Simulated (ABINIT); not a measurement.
Scan of the k-point mesh.
System: TiC (Fm-3m, 2 atoms in the cell).
Method: ABINIT, Kohn-Sham DFT of a periodic cell, PBE, JTH PAW PBE v2.0; cutoff 517.02 eV, Fermi–Dirac smearing of 0.05 eV.
ΔE is the free energy less its value at the densest setting, 14×14×14.
Dashed lines or grey bands mark the tolerance: 1 meV/atom.
Values: 4×4×4, 7×7×7, 9×9×9 and 14×14×14.

### How do the results converge (to 1 meV/atom)?

The free energy is within 1 meV/atom of the densest setting's value from 9×9×9 on. It is off by +27 meV/atom at 4×4×4 and +2.7 meV/atom at 7×7×7. The system is metallic at this level, and the Fermi surface makes the k-point sum converge slowly and unevenly.

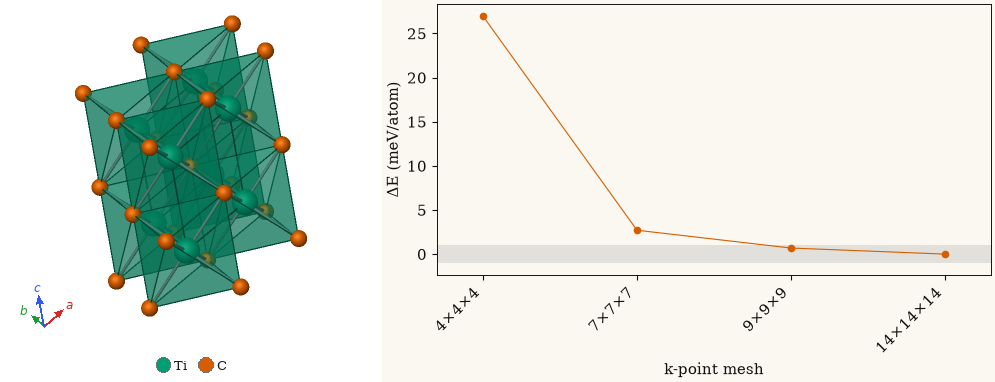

Beside the plot: the structure.

Time and hardware: 4 timed runs behind this (PBE single point; inputs of 2 atoms) needed 4.9 to 25 s of wall time each, on one thread of Arm Neoverse V1. Launch command: `abinit run.abi > log 2>&1`. The hosts were shared with other jobs.
